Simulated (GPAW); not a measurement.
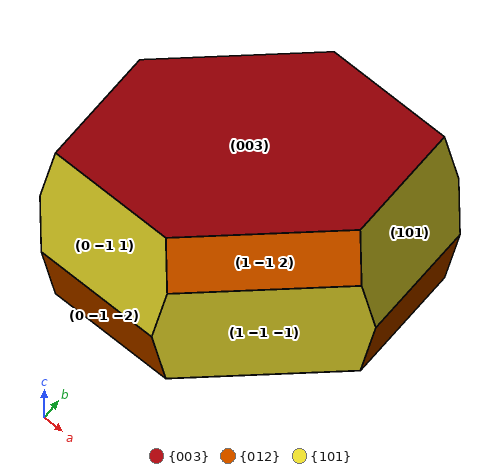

Ba₂N, space group R-3m (No. 166), a = 4.029 Å, b = 4.029 Å, c = 22.425 Å, α = 90.00°, β = 90.00°, γ = 120.00°. BFDH (Bravais–Friedel–Donnay–Harker) growth shape, computed from the cell and space group alone: each face lies at a distance from the centre proportional to 1/d(hkl), with d taken for the first order that the space group does not extinguish. It ignores bonding, solvent and kinetics. Source: an entry of the Crystallography Open Database, as set up for an electronic-structure calculation. Forms under 0.4 % of the area are left out.

Q: Which form makes up most of the surface, and how much?

A: {003}, with 2 faces and about 49 % of the area; its spacing is d = 7.475 Å.

Q: How many faces does the whole crystal have, by form?

A: 14 faces: 2 of {003}, 6 of {101} and 6 of {012}.

Q: Describe the habit.

A: It is plate-like. Widths along a, b and c stand as 1.00 : 1.00 : 0.39.

Timing: a run of the PBE single point behind this (3 atoms in its input) took 6.7 min of wall time on one thread of Arm Neoverse V2. The host was shared, so the time is rough.
